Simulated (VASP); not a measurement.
Consider TiSi2.

Input

```
SYSTEM = TiSi2
ALGO = Normal ; EDIFF = 1E-7
ENCUT = 520 ; GGA = PS
ISIF = 2 ; ISMEAR = -1
KPAR = 2 ; LASPH = .TRUE.
LCHARG = .TRUE. ; LREAL = .FALSE.
LVHAR = .TRUE. ; LWAVE = .FALSE.
NBANDS = 29 ; NELM = 100
PREC = Accurate ; SIGMA = 0.05
```

Command:

```sh
cat potpaw_PBE.64/Ti_sv/POTCAR potpaw_PBE.64/Si/POTCAR > POTCAR
mpirun -np 2 vasp_std > vasp.out
```

Below, planes, directions and counts refer to the conventional cell (a = 3.53 Å, b = 13.52 Å, c = 3.57 Å, α = 90.00°, β = 90.00°, γ = 90.00°).

Space group Cmcm; a cell that goes back to a database of computed crystals (as listed there, or changed since), not necessarily the ambient phase; computed pressure about −2 GPa in this cell.

All numbers below come from Kohn-Sham DFT of a periodic cell, PBEsol, VASP PAW PBE potentials, recommended in VASP.

> What can the converged valence pseudo-density tell about the bonding?

Si–Si (2.38 Å): ρ at the midpoint is about 0.46 e/Å³.
Ti–Si (2.67 Å): the density is about 0.29 e/Å³ at the midpoint.

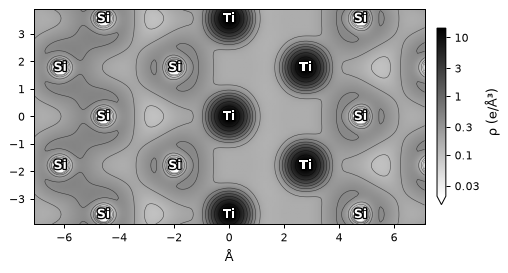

Computed valence pseudo-density on the (100) plane of the conventional cell. 

The density is the valence pseudo-density of a PAW calculation; it isn't the true density close to the nuclei.

Cost: the PBEsol single point behind this (6 atoms in its input) took 2.4 min (wall time) on 2 MPI ranks of Intel Xeon 6975P-C (Granite Rapids). The host was shared, so the time is rough.
